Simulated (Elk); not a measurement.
# A series of single points on TiTe

System: TiTe (4 atoms in the cell).
Method: Kohn-Sham DFT of a periodic cell, LDA, APW+lo converged, no spin polarisation (Elk 11.2.3 (patched build)).

The 7 runs differ only in the geometry, by an even scaling of the cell at fixed fractional positions. The structure derives from an entry of the Crystallography Open Database.

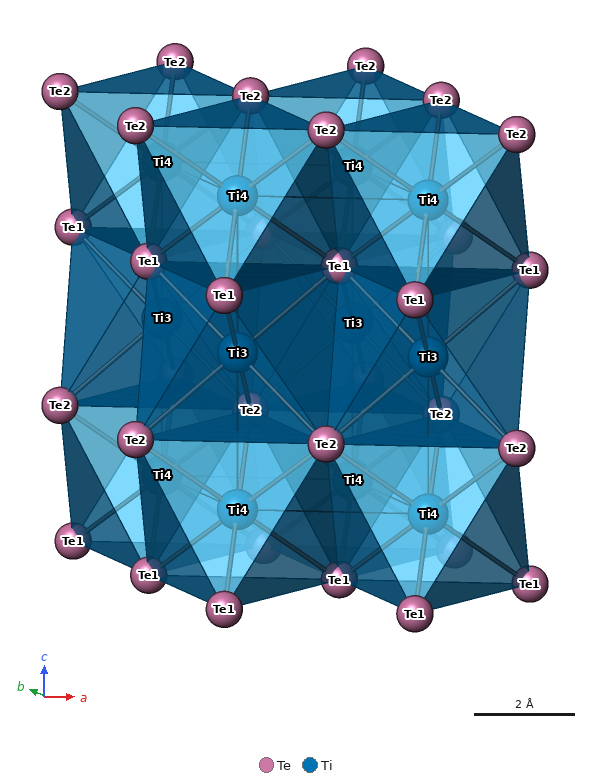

Figure 1. The structure of run 4 (polyhedral view of the cell of the calculation, seen slightly off an axis; polyhedra are completed across the faces of the cell; atoms are numbered from 1 in the order of the input). An atom can appear more than once, as a periodic image.

**Input file (elk.in) of run 4**
```
tasks
  0

xctype
  3

rgkmax
  10.0

gmaxvr
  20.0

lmaxapw
  10

lmaxo
  10

nrmtscf
  1.5

nxlo
  2

lorbcnd
  .true.

nempty
  8

epspot
  1e-06

epsengy
  1e-05

maxscl
  120

stype
  3

swidth
  0.001837466

tforce
  .true.

sppath
  './'

avec
  7.26032777081 0.00000000000 0.00000000000
  -3.63016388541 6.28762828925 0.00000000000
  0.00000000000 0.00000000000 12.09991637598

atoms
  2
  'Te.in'
  2
  0.6666666667 0.3333333333 0.7500000000   0.000 0.000 0.000
  0.3333333333 0.6666666667 0.2500000000   0.000 0.000 0.000
  'Ti.in'
  2
  0.0000000000 0.0000000000 0.5000000000   0.000 0.000 0.000
  0.0000000000 0.0000000000 0.0000000000   0.000 0.000 0.000

ngridk
  8 8 4
```

**Species file Te.in of run 4**
```
 'Te'                                       : spsymb
 'tellurium'                                : spname
  -52.0000                                  : spzn
   232600.5708                              : spmass
  0.277350E-06    2.5200    40.9670    600    : rminsp, rmt, rmaxsp, nrmt
  17                                        : nstsp
   1   0   1   2.00000  T                   : nsp, lsp, ksp, occsp, spcore
   2   0   1   2.00000  T
   2   1   1   2.00000  T
   2   1   2   4.00000  T
   3   0   1   2.00000  T
   3   1   1   2.00000  T
   3   1   2   4.00000  T
   3   2   2   4.00000  T
   3   2   3   6.00000  T
   4   0   1   2.00000  T
   4   1   1   2.00000  T
   4   1   2   4.00000  T
   4   2   2   4.00000  F
   4   2   3   6.00000  F
   5   0   1   2.00000  F
   5   1   1   2.00000  F
   5   1   2   2.00000  F
   1                                        : apword
    0.1500   0  F                           : apwe0, apwdm, apwve
   0                                        : nlx
   5                                        : nlorb
   0   2                                    : lorbl, lorbord
    0.1500   0  F                           : lorbe0, lorbdm, lorbve
    0.1500   1  F
   1   2                                    : lorbl, lorbord
    0.1500   0  F                           : lorbe0, lorbdm, lorbve
    0.1500   1  F
   2   2                                    : lorbl, lorbord
    0.1500   0  F                           : lorbe0, lorbdm, lorbve
    0.1500   1  F
   2   2                                    : lorbl, lorbord
    0.1500   0  F                           : lorbe0, lorbdm, lorbve
   -1.5022   0  T
   0   2                                    : lorbl, lorbord
    0.1500   0  F                           : lorbe0, lorbdm, lorbve
   -0.5594   0  T
```

**Species file Ti.in of run 4**
```
 'Ti'                                       : spsymb
 'titanium'                                 : spname
  -22.0000                                  : spzn
   87256.20317                              : spmass
  0.426401E-06    2.3200    49.1981    500    : rminsp, rmt, rmaxsp, nrmt
   9                                        : nstsp
   1   0   1   2.00000  T                   : nsp, lsp, ksp, occsp, spcore
   2   0   1   2.00000  T
   2   1   1   2.00000  T
   2   1   2   4.00000  T
   3   0   1   2.00000  F
   3   1   1   2.00000  F
   3   1   2   4.00000  F
   3   2   2   2.00000  F
   4   0   1   2.00000  F
   1                                        : apword
    0.1500   0  F                           : apwe0, apwdm, apwve
   0                                        : nlx
   5                                        : nlorb
   0   2                                    : lorbl, lorbord
    0.1500   0  F                           : lorbe0, lorbdm, lorbve
    0.1500   1  F
   1   2                                    : lorbl, lorbord
    0.1500   0  F                           : lorbe0, lorbdm, lorbve
    0.1500   1  F
   2   2                                    : lorbl, lorbord
    0.1500   0  F                           : lorbe0, lorbdm, lorbve
    0.1500   1  F
   0   2                                    : lorbl, lorbord
    0.1500   0  F                           : lorbe0, lorbdm, lorbve
   -2.2872   0  T
   1   2                                    : lorbl, lorbord
    0.1500   0  F                           : lorbe0, lorbdm, lorbve
   -1.4164   0  T
```

Command:
```bash
OMP_NUM_THREADS=4 elk
```

Lattice vectors (Å) and fractional positions of run 4:
```
   3.842000    0.000000    0.000000
  -1.921000    3.327270    0.000000
   0.000000    0.000000    6.403000
Te  0.666667  0.333333  0.750000
Te  0.333333  0.666667  0.250000
Ti  0.000000  0.000000  0.500000
Ti  0.000000  0.000000  0.000000
```

Run 3 differs from it as follows:
```diff
-  7.26032777081 0.00000000000 0.00000000000
-  -3.63016388541 6.28762828925 0.00000000000
-  0.00000000000 0.00000000000 12.09991637598
+  7.21159927066 0.00000000000 0.00000000000
+  -3.60579963533 6.24542817020 0.00000000000
+  0.00000000000 0.00000000000 12.01870643663
```

**Results, with one run withheld**

| run | volume per atom (Å³) | free energy per atom, from the lowest run given (meV) |
| --- | --- | --- |
| 1 | 19.235 | 32.53 |
| 2 | 19.644 | 15.21 |
| 3 | 20.054 | ? |
| 4 | 20.463 | 0.00 |
| 5 | 20.872 | 0.80 |
| 6 | 21.281 | 6.44 |
| 7 | 21.691 | 16.42 |

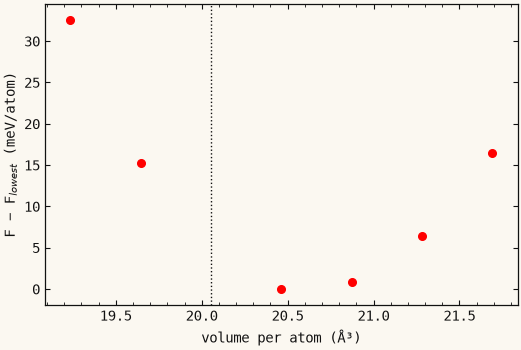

Figure 2. Free energy per atom of the runs given; the dotted line marks run 3.

Estimate the energy of run 3 from the others.

A cubic polynomial in V^(−2/3) (the Birch–Murnaghan form), fitted to the 6 runs given, misses them by at most 0.01 meV per atom. With x = V^(−2/3) − 0.13350 Å⁻², it reads F = −0.14339 + 727.33 x + 8.3775e+05 x² + 1.622e+06 x³ (meV per atom). At run 3 it gives 4.58 meV per atom, and the run itself gives 4.60. The fit has its minimum at 20.602 Å³ per atom, where V d²F/dV² gives 102 GPa. Cell shape and fractional positions are held, so this is the stiffness under even scaling; the relaxed bulk modulus wasn't computed.

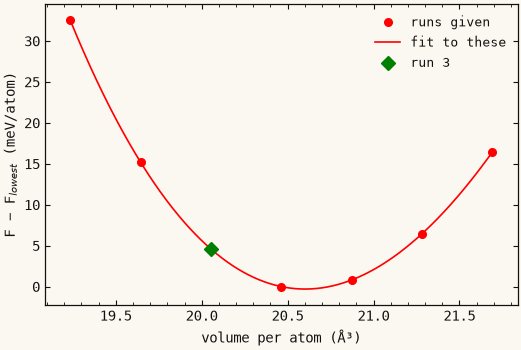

Figure 3. The fit and the withheld run.

**End of the output (run 3)**
```
[...]
 total in muffin-tins        :    140.6133688
 total calculated charge     :    147.9986999
 total charge                :    148.0000000
 error                       :   0.1300093832E-02

┌──────────────────────────────┐
│ Self-consistent loop stopped │
└──────────────────────────────┘

Warning : core states of species 1 leak from the muffin-tin :   0.6530705245E-03

Wrote STATE.OUT

Forces :
 species :    1 (Te)
  atom :    1
   Hellmann-Feynman          :     0.00000000    0.00000000   -0.00000000
   IBS                       :    -0.00000000   -0.00000000    0.00000000
   total force               :     0.00000000   -0.00000000   -0.00000000
   total magnitude           :     0.00000000
  atom :    2
   Hellmann-Feynman          :    -0.00000000   -0.00000000   -0.00000000
   IBS                       :     0.00000000    0.00000000    0.00000000
   total force               :    -0.00000000    0.00000000   -0.00000000
   total magnitude           :     0.00000000
 species :    2 (Ti)
  atom :    1
   Hellmann-Feynman          :    -0.00000000   -0.00000000   -0.00000000
   IBS                       :     0.00000000    0.00000000    0.00000000
   total force               :    -0.00000000   -0.00000000    0.00000000
   total magnitude           :     0.00000000
  atom :    2
   Hellmann-Feynman          :    -0.00000000    0.00000000    0.00000000
   IBS                       :     0.00000000   -0.00000000   -0.00000000
   total force               :    -0.00000000   -0.00000000    0.00000000
   total magnitude           :     0.00000000
```

Warnings of the run: core states of species 1 leak from the muffin-tin.

Cost: 7 timed runs behind this (LDA equation of state; inputs of 4 atoms) took 92 s to 2 min of wall time each (median 1.8 min), on 4 threads of Intel Xeon 6975P-C (Granite Rapids). The hosts were shared, so the times are rough.
